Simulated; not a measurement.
Run report: MoSi2, single-point calculation

System: MoSi2 (I4/mmm, 3 atoms in the cell).
Method: DFT, PBEsol, dispersion d4, plane waves, PAW, no spin polarisation.

The structure derives from an entry of the Crystallography Open Database.

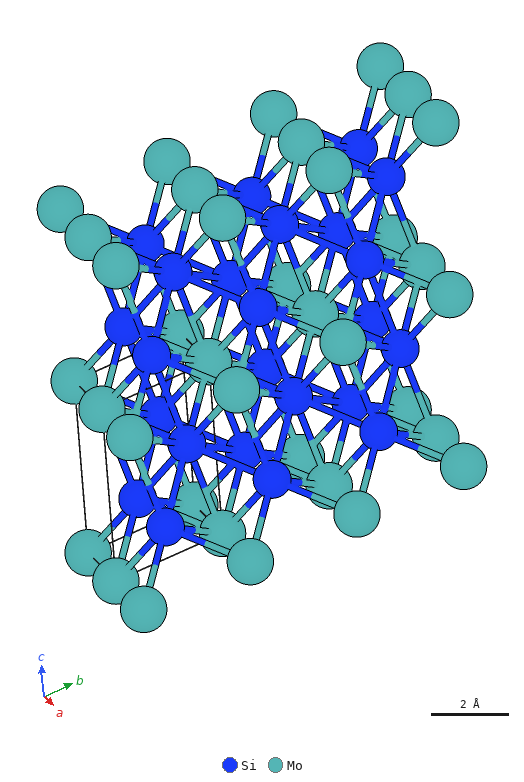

Figure 1. The structure as given in the input (ball-and-stick view of the cell of the calculation, repeated 2 × 3 × 2, seen slightly off an axis). An atom can appear more than once, as a periodic image.

Input
```yaml
crystal:
  lattice:
    - [3.0806203186, 0.0, -1.40415e-05]
    - [0.0, 3.0806203186, 1.40415e-05]
    - [-1.5403287468, 1.5403287468, 3.9703291421]
  atoms:
    - { symbol: Si, position: [0.3343554333, 0.6656445667, 0.6687190286] }
    - { symbol: Si, position: [0.6656445667, 0.3343554333, 0.3312809714] }
    - { symbol: Mo, position: [0.0, 0.0, 0.0] }
kpoints:
  mp_grid: { grid: [11, 11, 9] }
hamiltonian:
  xc: pbesol
  pseudopotentials: { kind: paw, source: dft }
  dispersion: d4
scf:
  occupations: { method: gaussian, width: 0.1 }
output:
  forces: true
  eigenvalues: true
  stress: true
```

Command:
```bash
dft run input.yaml --threads 4 --pin off --max-ram 10240MiB --backend cpu --events-out ev --progress --plain --runs-dir out
```

Log
```
Warning: 12 symmetry operations that the atoms keep within the bar at which the run's group was sought (crystal.symmetry.tolerance 1.0e-5, or twice it) were not taken beside the 4 unitary ones that the detection took (of a slab, those that keep its plane). If the more symmetric cell is meant, write the vectors of crystal.lattice to more decimals, or, with the positions in fractional coordinates, give it by lengths and angles (which lays the cell in the standard orientation, to which the deck's other Cartesian keys then refer), with the lengths that are meant to be equal typed equal, the angles likewise, and each angle that the symmetry fixes typed at its exact value (of a frozen-density pass: in the run whose state it reads). The detection then takes those 12 too, where the atoms keep them as a group. The lattice (crystal.lattice as typed, or as saved on a frozen-density pass laid at its state's geometry) misses each of them by more than the tolerance, the farthest off changing a squared length by the fraction 2.6e-5. The run does not impose them: its cell is that one, or, where this deck is also told that its lattice was moved onto its group, that cell laid onto the operations that were taken. If the cell is strained on purpose, what lies past the tolerance is rightly left out.
Engine: dft, x86_64-unknown-linux-gnu
Pseudopotentials: kind: paw
Pseudopotential: Si, paw, valence charge 4, recommended cutoff 460 eV (normal), Si.paw
Pseudopotential: Mo, paw, valence charge 14, recommended cutoff 500 eV (normal), Mo.paw
Functional definition: PBEsol
  exchange = pbesol_x
  correlation = pbesol_c
Crystal: 3 atoms, lattice volume = 37.679 Å³
Basis set: ecut = 500 eV, 971 PW (Γ), exchange–correlation on 48×48×72 points (8 copies of the dense FFT grid, shifted against one another)
Bands: 15, of which v1, the nominal top of the filled ones, is band 11 counted from 1 (10 counted from 0)
Symmetry: 4 space group operations
Space group: C2/m (ITA 12), of the structure as read, at distance tolerance 3.4e-5 Å
k-points: 300 of 1089
Non-local potential: Si, projectors of the file, l = 0: 2, l = 1: 3, l = 2: 1
Non-local potential: Mo, projectors of the file, l = 0: 3, l = 1: 3, l = 2: 2, l = 3: 2
PAW form: soft (Blöchl's): semilocal exchange-correlation on the pseudo side does not see the compensation charge
PAW frozen core: Si, regenerated for the run's functional, and the local potential with it (the file was generated under x = pbe(κ = 0.804, μ = 0.2195149727645171), c = pbe(β = 0.06672455060314922))
PAW frozen core: Mo, regenerated for the run's functional, and the local potential with it (the file was generated under x = pbe(κ = 0.804, μ = 0.2195149727645171), c = pbe(β = 0.06672455060314922))
PAW one-centre angular grid: Si, 110 points (default); XC on 64 Gauss nodes
PAW one-centre angular grid: Mo, 590 points (default); XC on 64 Gauss nodes
Initial density: superposition of atomic densities (chi_scale 0.1, normalization cell, long waves kept (reshape's long-wave potential 0.00 eV rms))
Initial wavefunctions: pseudopotential atomic-orbital guess
Functional: x = pbesol(κ = 0.804, μ = 0.12345679012345678), c = pbesol(β = 0.046)
SCF iter   1: F=—  HF=-6144.925262 eV  |F-HF|=—  |Δ(HF+E_count)|=         —  Δρ=9.22e-2  dr2=4.48e0  ethr=3.10e-3  ⟨swp⟩=6.0  Hψ=28700  notcnv=0
preconditioner: auto → Kerker (q_TF=auto, 2.494 Å⁻¹)  [metal: Δε(μ)=0.004 eV  Ē_g=8.478 eV  σ=0.100 eV  W_gap=0.02  n_scr=10 (ndim 8)  ℏωp=22.6 eV  f_vac=0.000  D(μ)=0.63/eV (n_scr^D=2)]
SCF iter   2: F=—  HF=-6143.872899 eV  |F-HF|=—  |Δ(HF+E_count)|=    1.05e0  Δρ=3.21e-2  dr2=2.70e-1  ethr=3.10e-3  ⟨swp⟩=2.6  Hψ=11416  notcnv=0  defer=8
SCF iter   3: F=—  HF=-6143.811882 eV  |F-HF|=—  |Δ(HF+E_count)|=   6.10e-2  Δρ=1.46e-2  dr2=5.66e-2  ethr=1.23e-3  ⟨swp⟩=2.5  Hψ=6757  notcnv=0  defer=8
SCF iter   4: F=—  HF=-6143.794351 eV  |F-HF|=—  |Δ(HF+E_count)|=   1.75e-2  Δρ=1.75e-3  dr2=1.12e-3  ethr=2.57e-4  ⟨swp⟩=2.2  Hψ=6580  notcnv=0  defer=8
SCF iter   5: F=—  HF=-6143.794002 eV  |F-HF|=—  |Δ(HF+E_count)|=   3.49e-4  Δρ=4.11e-4  dr2=1.00e-4  ethr=5.09e-6  ⟨swp⟩=2.8  Hψ=7558  notcnv=0  defer=8
SCF iter   6: F=—  HF=-6143.793982 eV  |F-HF|=—  |Δ(HF+E_count)|=   2.03e-5  Δρ=3.77e-5  dr2=3.66e-7  ethr=4.55e-7  ⟨swp⟩=2.2  Hψ=5945  notcnv=0  defer=8
SCF iter   7: F=—  HF=-6143.793983 eV  |F-HF|=—  |Δ(HF+E_count)|=   9.13e-7  Δρ=8.16e-6  dr2=3.66e-8  ethr=4.55e-10  ⟨swp⟩=7.2  Hψ=24072  notcnv=0
SCF iter   8: F=-6143.793983 eV  HF=-6143.793983 eV  |F-HF|=8.85e-10  |Δ(HF+E_count)|=   1.02e-8  Δρ=1.30e-6  dr2=1.03e-9  ethr=1.66e-10  ⟨swp⟩=2.3  Hψ=15214  notcnv=0
SCF 1 converged in 8 iterations: F = -6143.793983 eV  dr2 = 1.03e-9
  greatest PAW one-centre occupation: 0.984 electrons in one spin orbital (limit 2), on the Mo atom at site 2 (counted from 0), in its partial waves of l = 0
SCF converged after 8 iterations
Free energy (F): -6143.793983 eV
Harris-Foulkes:  -6143.793983 eV  (|F-HF|=8.85e-10)
Internal energy: -6143.792589 eV  (E = F + TS)
E sigma→0 (E₀):  -6143.793286 eV
Entropy (-TS):   -0.001394 eV (-0.465 meV/atom)
Fermi energy:    17.318250 eV
--- Per-component energies (eV) ---
  E_band       = -21.987164
  E_kinetic    = 652.589967
  E_local      = -1313.898653  (includes V_loc(G=0)·N_el)
  E_nonlocal   = 278.962565
  E_hartree    = 418.410917
  E_xc         = -474.601915
  E_vxc        = -393.273052  (∫ρ·V_xc dr)
  E_paw        = -3964.432192  (= ΣΔE_a)
  E_vpaw       = -83.190925  (= ΣTr[D̂ρ^β])
  E_aug_tail   = -0.000003  (compensation charges beyond the density's cutoff)
  E_ewald      = -1740.074861
  E_disp       = -1.021218  (pairwise vdW)
  E_core_change = 0.272806  (= ΣΔE_core)
  E_smearing   = -0.001394  (= −TS)
  E_closure    = 0.000000  (closes the sum)
  Σ components = -6143.793983   (vs F -6143.793983, Δ=0.00e0)
--- Forces (eV/Å), atoms counted from 1 ---
  atom   1  Si    -0.00003418     0.00003418     0.00101043
  atom   2  Si     0.00003418    -0.00003418    -0.00101043
  atom   3  Mo     0.00000000     0.00000000     0.00000000
  max |Σ_I F_I| component: 0.00e0 eV/Å
--- Stress (GPa, compression-positive) ---
       15.450871       0.075960      -0.000022
        0.075960      15.450871       0.000022
       -0.000022       0.000022      -3.997157
  P = ⅓ Tr σ = 8.9682 GPa (89.682 kbar)
--- Band table (eV; the first three rows and the last of 300) ---
  k-point 0: bands = ["-43.3473", "-17.6078", "-17.4088", "-17.4082", "3.1937", "10.2993", "13.2043", "13.7229", "14.6231", "14.6244", "17.8921", "20.1399", "21.0463", "21.2915", "21.3375"]
  k-point 1: bands = ["-43.3472", "-17.6111", "-17.4090", "-17.4083", "3.3228", "9.7994", "13.6422", "13.6646", "14.7344", "14.7356", "17.9052", "20.0311", "20.3763", "20.5884", "20.5895"]
  k-point 2: bands = ["-43.3470", "-17.6195", "-17.4094", "-17.4088", "3.6965", "8.7999", "13.5267", "14.3399", "15.0642", "15.0654", "17.9386", "19.4590", "19.4602", "19.5126", "21.0328"]
  k-point 299: bands = ["-43.2877", "-17.7271", "-17.7256", "-17.5292", "8.0073", "9.6903", "10.9147", "11.7300", "13.9209", "14.2107", "15.3217", "17.9641", "19.7108", "20.5829", "21.7558"]
```

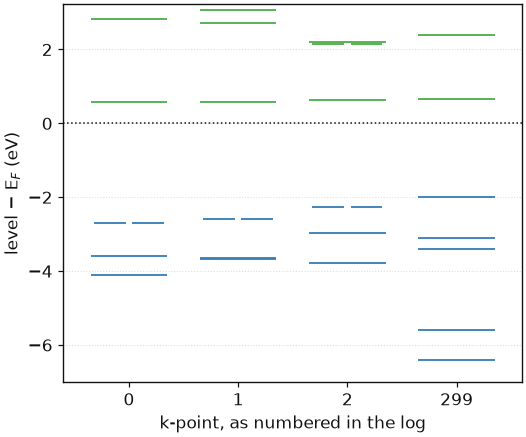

Figure 2. Kohn–Sham levels near the Fermi level (dotted) at the few k-points that the log prints; levels within 0.02 eV of each other stand side by side. The system is metallic on the full mesh.

Summary

| quantity | value |
| --- | --- |
| outcome | converged |
| space group (tolerance 0.01 Å) | I4/mmm (139) |
| electrons treated | 22 |
| free energy | −6143.7940 eV |
| Fermi energy | 17.318 eV |
| gap on the k-point mesh | none (metallic) |
| pressure | 8.97 GPa |
| largest force (length of the vector) | 0.001 eV/Å |
| hardware | 4 threads of Intel Xeon @ 2.50GHz (Skylake/Cascade Lake), 32 GiB of memory available, shared host |
| wall time | 6.9 s (CPU time 26 s) |
| peak memory | 0.54 GiB |

Settings noted for this run: hamiltonian.pseudopotentials set to {"kind": "paw", "source": "dft"}; hamiltonian.dispersion set to d4; basis.ecutwfc removed. The program warns: near-symmetries of the structure were not used.
